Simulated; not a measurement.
# Geometry relaxation, with input and output: CHF3Li (charge +1)

CHF3Li, charge +1, computed with RKS PBE0-D4/def2-TZVP.

Figures and captions count atoms from 1; the log counts them from 0 in places.

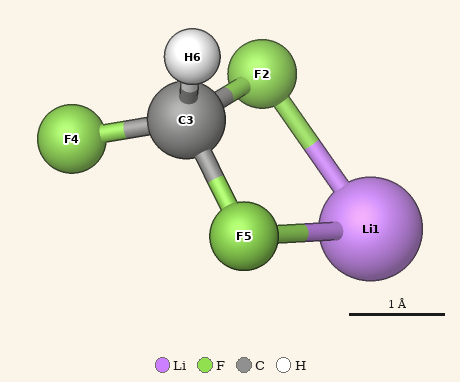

**Figure 1.** The starting structure (ball-and-stick view, seen at a tilt; atoms are numbered from 1 in the order of the input). Sticks mark near contacts. Bond lengths as drawn: C–F 1.30 to 1.39 Å, C–H 1.11 Å and F–Li 2.00 Å.

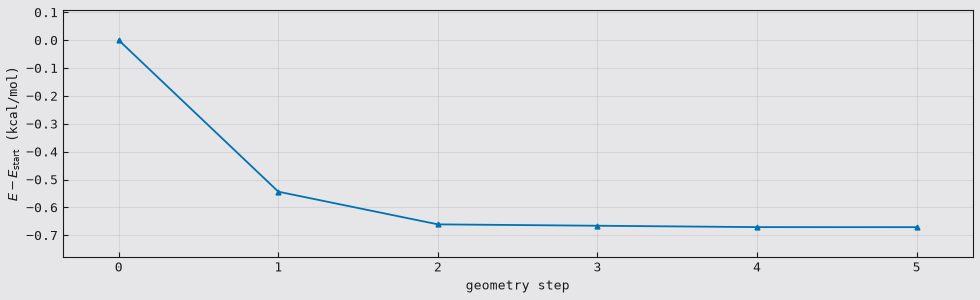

**Figure 2.** Progress of the relaxation, step by step (the first geometry is step 0 here and step 1 in the log).

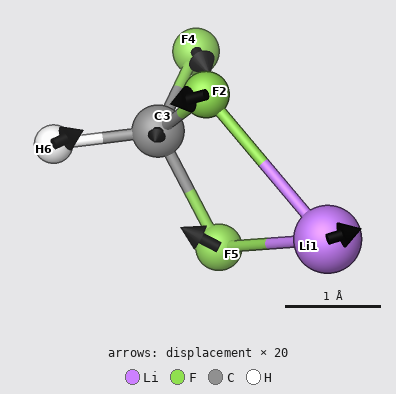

**Figure 3.** The starting structure with the displacements as black arrows, magnified 20 times (ball-and-stick view, seen at a tilt). The two geometries are laid on each other by the best rigid fit. After 5 geometry steps the energy has fallen by 0.67 kcal/mol. Largest force component: 0.58 eV/Å at the start, 0.0043 eV/Å at the end. The largest moves after the best rigid fit, 0.023 Å, are those of F2 and F5. By element the largest moves are F 0.023 Å, Li 0.019 Å, H 0.019 Å, C 0.009 Å. Among the contacts that change: C3–F5 1.393 → 1.370 Å, C3–H6 1.109 → 1.090 Å, Li1–F2 2.001 → 2.017 Å, C3–F4 1.299 → 1.292 Å. (Atoms are counted from 1 in the order of the input.)

The input that produced these results follows, with the program's output.

## Input
```yaml
crystal:
  periodic: [false, false, false]
  atoms:
    - {symbol: Li, position_ang: [0.258566, 0.276432, -2.024599]}
    - {symbol: F, position_ang: [-0.742332, 0.786317, -0.368987]}
    - {symbol: C, position_ang: [-0.043970, -0.043593, 0.505149]}
    - {symbol: F, position_ang: [-0.824570, -1.001097, 0.907690]}
    - {symbol: F, position_ang: [0.932232, -0.566578, -0.339776]}
    - {symbol: H, position_ang: [0.420074, 0.548519, 1.320425]}
basis:
  gaussian: {orbitals: def2-TZVP}
total_charge: 1
hamiltonian: {xc: pbe0, dispersion: d4}
relax: {f_tol: 0.005, max_steps: 200}
```

Launched with:
```bash
dft run in.yaml --threads 4 --pin off --events-out ev --progress --plain --max-ram 9574MiB
```

## Output
```
Functional definition: PBE0
  name "PBE0"
  cite "Adamo & Barone, J. Chem. Phys. 110, 6158 (1999) doi:10.1063/1.478522"
  cite "Perdew, Burke & Ernzerhof, Phys. Rev. Lett. 77, 3865 (1996) doi:10.1103/PhysRevLett.77.3865"
  parent pbe
  parameter a = 0.25
  parameter kappa = 0.804
  parameter beta = 0.06672455060314922
  exchange = (1 - a)*pbe_x(kappa = kappa, mu = beta*pi^2/3) + a*exact_x
  correlation = pbe_c(beta = beta)
821 factors; their error is unknown
mean field evaluation 1: about -9390.3538 eV, gradient 7.6e1 eV
mean field evaluation 2: about -9385.4533 eV, gradient 9.8e1 eV
mean field evaluation 4: about -9397.5881 eV, gradient 1.7e0 eV
mean field evaluation 8: about -9397.5937 eV, gradient 1.5e-2 eV
mean field evaluation 16: about -9397.6229 eV, gradient 2.3e-5 eV
mean field -9397.62290054 eV, -345.3562716572 hartree, gradient 2.3e-5 eV, S^2 0.000000; 0 other end points of the search recorded, 0 dependent functions left out
the calculation of the forces begins
reference -9397.62292980 eV, -345.3562727327 hartree; 18, 18 occupied and 126, 126 virtual orbitals, 821 factors
relax step   1: F+E_penalty+E_count = -9397.66942143 eV  Δ(F+E_penalty+E_count) = +0.000e0 eV  max|allowed force component| = 5.754e-1 eV/Å  Δτ_max = 0.0000 Å  (26 SCF iters, accepted)
these checks for a lower state are left out or cut short: starts, cluster_reference, orbital_swaps, neighbouring_geometries, increment
821 factors; their error is unknown
mean field -9397.64643227 eV, -345.3571364322 hartree, gradient 1.8e-5 eV, S^2 0.000000; 0 other end points of the search recorded, 0 dependent functions left out
the calculation of the forces begins
reference -9397.64646144 eV, -345.3571375042 hartree; 18, 18 occupied and 126, 126 virtual orbitals, 821 factors
relax step   2: F+E_penalty+E_count = -9397.69299757 eV  Δ(F+E_penalty+E_count) = -2.358e-2 eV  max|allowed force component| = 2.913e-1 eV/Å  Δτ_max = 0.0140 Å  (30 SCF iters, accepted)
these checks for a lower state are left out or cut short: starts, cluster_reference, orbital_swaps, neighbouring_geometries, increment
821 factors; their error is unknown
mean field -9397.65149220 eV, -345.3573223813 hartree, gradient 1.8e-5 eV, S^2 0.000000; 0 other end points of the search recorded, 0 dependent functions left out
the calculation of the forces begins
reference -9397.65152131 eV, -345.3573234512 hartree; 18, 18 occupied and 126, 126 virtual orbitals, 821 factors
relax step   3: F+E_penalty+E_count = -9397.69808156 eV  Δ(F+E_penalty+E_count) = -5.084e-3 eV  max|allowed force component| = 6.498e-2 eV/Å  Δτ_max = 0.0089 Å  (30 SCF iters, accepted)
these checks for a lower state are left out or cut short: starts, cluster_reference, orbital_swaps, neighbouring_geometries, increment
821 factors; their error is unknown
mean field evaluation 32: about -9397.6217 eV, gradient 3.8e-1 eV
mean field -9397.65170903 eV, -345.3573303496 hartree, gradient 1.8e-5 eV, S^2 0.000000; 0 other end points of the search recorded, 0 dependent functions left out
the calculation of the forces begins
reference -9397.65173817 eV, -345.3573314206 hartree; 18, 18 occupied and 126, 126 virtual orbitals, 821 factors
relax step   4: F+E_penalty+E_count = -9397.69829549 eV  Δ(F+E_penalty+E_count) = -2.139e-4 eV  max|allowed force component| = 2.666e-2 eV/Å  Δτ_max = 0.0036 Å  (31 SCF iters, accepted)
these checks for a lower state are left out or cut short: starts, cluster_reference, orbital_swaps, neighbouring_geometries, increment
821 factors; their error is unknown
mean field -9397.65192908 eV, -345.3573384363 hartree, gradient 1.8e-5 eV, S^2 0.000000; 0 other end points of the search recorded, 0 dependent functions left out
the calculation of the forces begins
reference -9397.65195833 eV, -345.3573395114 hartree; 18, 18 occupied and 126, 126 virtual orbitals, 821 factors
relax step   5: F+E_penalty+E_count = -9397.69851120 eV  Δ(F+E_penalty+E_count) = -2.157e-4 eV  max|allowed force component| = 5.287e-3 eV/Å  Δτ_max = 0.0112 Å  (31 SCF iters, accepted)
these checks for a lower state are left out or cut short: starts, cluster_reference, orbital_swaps, neighbouring_geometries, increment
821 factors; their error is unknown
mean field -9397.65193600 eV, -345.3573386907 hartree, gradient 1.8e-5 eV, S^2 0.000000; 0 other end points of the search recorded, 0 dependent functions left out
the calculation of the forces begins
reference -9397.65196526 eV, -345.3573397659 hartree; 18, 18 occupied and 126, 126 virtual orbitals, 821 factors
relax step   6: F+E_penalty+E_count = -9397.69851896 eV  Δ(F+E_penalty+E_count) = -7.763e-6 eV  max|allowed force component| = 4.343e-3 eV/Å  Δτ_max = 0.0022 Å  (32 SCF iters, accepted)
821 factors; their error is unknown
mean field evaluation 64: about -9397.6222 eV, gradient 2.6e-1 eV
mean field -9397.65193600 eV, -345.3573386907 hartree, gradient 1.8e-5 eV, S^2 0.000000; 1 other end points of the search recorded, 0 dependent functions left out
the calculation of the forces begins
reference -9397.65196526 eV, -345.3573397659 hartree; 18, 18 occupied and 126, 126 virtual orbitals, 821 factors
Total energy: -9397.69854822 eV, -345.3590516583 hartree
Atom 0 at     0.248386     0.263581    -2.034923 Å, force    -0.000351    -0.000444     0.000363 eV/Å
Atom 1 at    -0.729836     0.785386    -0.349440 Å, force    -0.000873     0.000139    -0.000145 eV/Å
Atom 2 at    -0.038680    -0.037075     0.501160 Å, force    -0.000801    -0.000852     0.004343 eV/Å
Atom 3 at    -0.817205    -0.992342     0.890153 Å, force     0.001160     0.001349    -0.003401 eV/Å
Atom 4 at     0.928307    -0.554190    -0.320529 Å, force     0.000327    -0.000835    -0.000153 eV/Å
Atom 5 at     0.409029     0.534640     1.313481 Å, force     0.000538     0.000643    -0.001008 eV/Å
Dipole moment:     0.414247     0.483907    -1.338331 e Å
```

## Trajectory as extended XYZ (Å, eV, eV/Å), 6 frames, from step=1 to step=6
```
6
Properties=species:S:1:pos:R:3:forces:R:3 step=1 energy=-9397.66942
Li    0.2586    0.2764   -2.0246   -0.0012  -0.0018  -0.0185
F    -0.7423    0.7863   -0.3690    0.3445  -0.5040   0.5341
C    -0.0440   -0.0436    0.5051    0.1111   0.1342  -0.2476
F    -0.8246   -1.0011    0.9077    0.4071   0.4976  -0.2863
F     0.9322   -0.5666   -0.3398   -0.5754   0.2396   0.5178
H     0.4201    0.5485    1.3204   -0.2862  -0.3656  -0.4995
6
Properties=species:S:1:pos:R:3:forces:R:3 step=2 energy=-9397.69300
Li    0.2569    0.2744   -2.0216   -0.0003  -0.0010  -0.0288
F    -0.7384    0.7824   -0.3607    0.1691  -0.2312   0.2689
C    -0.0420   -0.0412    0.5033    0.0675   0.0786  -0.2913
F    -0.8187   -0.9940    0.9011    0.1100   0.1345  -0.0773
F     0.9274   -0.5634   -0.3316   -0.2665   0.1210   0.2609
H     0.4148    0.5418    1.3093   -0.0799  -0.1019  -0.1324
6
Properties=species:S:1:pos:R:3:forces:R:3 step=3 energy=-9397.69808
Li    0.2547    0.2718   -2.0224    0.0003  -0.0004  -0.0344
F    -0.7339    0.7798   -0.3535   -0.0129   0.0032   0.0220
C    -0.0405   -0.0394    0.5002    0.0346   0.0418  -0.0650
F    -0.8165   -0.9913    0.8959   -0.0277  -0.0338   0.0213
F     0.9238   -0.5594   -0.3246    0.0055  -0.0116   0.0222
H     0.4123    0.5385    1.3042    0.0001   0.0008   0.0338
6
Properties=species:S:1:pos:R:3:forces:R:3 step=4 energy=-9397.69830
Li    0.2535    0.2702   -2.0254   -0.0001  -0.0007  -0.0267
F    -0.7331    0.7809   -0.3525   -0.0103   0.0059   0.0111
C    -0.0400   -0.0387    0.5000    0.0157   0.0191  -0.0212
F    -0.8167   -0.9916    0.8950   -0.0112  -0.0137   0.0083
F     0.9247   -0.5584   -0.3236    0.0078  -0.0086   0.0114
H     0.4116    0.5377    1.3065   -0.0019  -0.0020   0.0170
6
Properties=species:S:1:pos:R:3:forces:R:3 step=5 energy=-9397.69851
Li    0.2497    0.2653   -2.0348   -0.0011  -0.0013   0.0006
F    -0.7307    0.7843   -0.3498    0.0014   0.0013   0.0002
C    -0.0389   -0.0373    0.5011    0.0013   0.0017   0.0053
F    -0.8170   -0.9920    0.8917   -0.0041  -0.0051  -0.0023
F     0.9275   -0.5553   -0.3209    0.0010   0.0017   0.0002
H     0.4094    0.5350    1.3127    0.0014   0.0017  -0.0041
6
Properties=species:S:1:pos:R:3:forces:R:3 step=6 energy=-9397.69852
Li    0.2484    0.2636   -2.0349   -0.0004  -0.0004   0.0004
F    -0.7298    0.7854   -0.3494   -0.0009   0.0001  -0.0001
C    -0.0387   -0.0371    0.5012   -0.0008  -0.0009   0.0043
F    -0.8172   -0.9923    0.8902    0.0012   0.0013  -0.0034
F     0.9283   -0.5542   -0.3205    0.0003  -0.0008  -0.0002
H     0.4090    0.5346    1.3135    0.0005   0.0006  -0.0010
```

## Summary

- outcome: converged
- total energy: −9397.6985 eV
- mean-field energy: −9397.6520 eV
- dispersion energy: −0.0466 eV
- SCF solution under orbital rotations: stable
- largest force (length of the vector) at the end: 0.004 eV/Å
- hardware: 4 threads of Intel Xeon @ 2.50GHz, 15 GiB of memory available, shared host
- wall time: 8.5 s (CPU time 29 s)
- peak memory: 0.27 GiB
